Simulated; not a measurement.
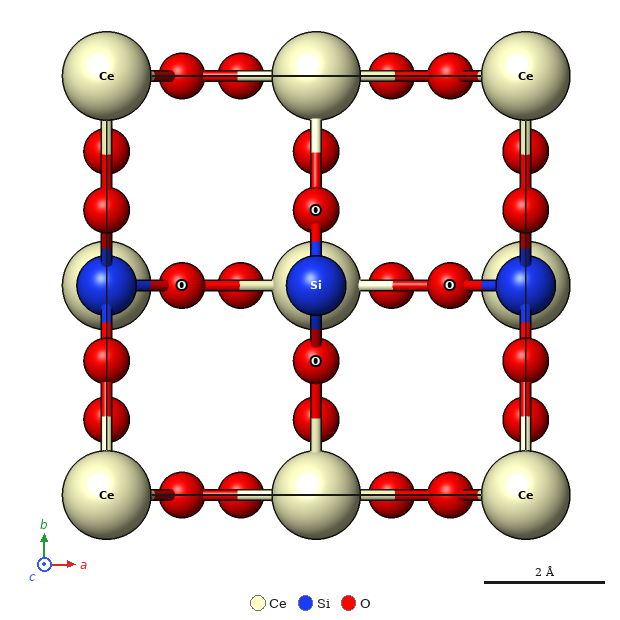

Ball-and-stick drawing of the structure, looking along the c axis. The edges of the conventional unit cell are marked.

Cell parameters: a = 6.99 Å, b = 6.99 Å, c = 6.23 Å, α = 90.00°, β = 90.00°, γ = 90.00°.

The composition is CeSiO₄.

> Which Bravais lattice does it have?

Body-centred tetragonal.

> Give the coordination environment of Ce.

Eight O at about 2.3 to 2.4 Å.

> Describe the environment of the O atoms.

Each O has two Ce and one Si (about 2.3 to 2.4 Å to Ce, 1.7 Å to Si).

> In how many dimensions do the bonds extend?

The bonds build a three-dimensional framework.

The structure is a structure as deposited in the Crystallography Open Database, scaled to 101.6 % of the listed volume; no relaxation was done. An electronic-structure calculation with the program was run on it.

At this level of theory the cell isn't at rest (force components up to 1.2 eV/Å), so its distances can differ from those at equilibrium, the more so the softer the solid.

Run time: the run behind this (12 atoms in its input) took 2.3 min (wall time) on one thread (processor not recorded). The program was a development build.
